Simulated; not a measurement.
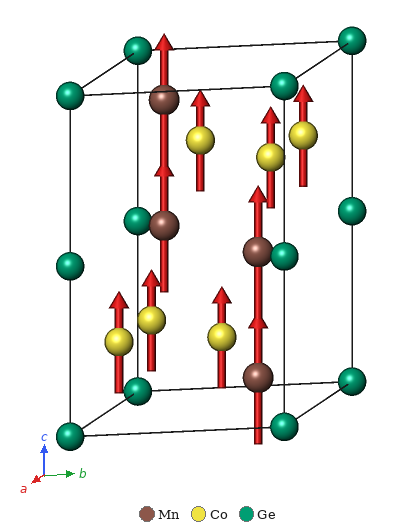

The image is a spheres-only drawing of a crystal, viewed slightly off an axis. The wireframe shows the simulation cell. Arrows are the site magnetic moments above 0.25 μB; longer means larger, and red and blue are up and down (without spin-orbit coupling the axis itself is arbitrary).

This is the state reached for Mn2Co3Ge. Electronic-structure method: unnamed code, DFT PBE, scalar-relativistic, plane waves, PAW. Parameters: an energy cutoff of 420 eV, Brillouin-zone sampling on a 12×12×6 mesh, Gaussian smearing of 0.1 eV, collinear spins.

Q: Characterise the magnetic order.

A: Ferromagnetic (within this cell). Site moments: 4 Mn +3.5 μB and 6 Co +1.5 μB. The net spin moment of the whole cell is 22.3 μB, including what lies between the atoms and on sites without an arrow.

Starting structure: a structure listed in the Materials Project. This is the structure after a relaxation with DFT PBE, scalar-relativistic, plane waves, PAW.

Time and hardware: the PBE cell relaxation behind this (12 atoms in its input) took 3 min on 4 threads of Intel Xeon 6975P-C (Granite Rapids), with a peak memory of 2.4 GiB. The host was shared, and the program was a development build.
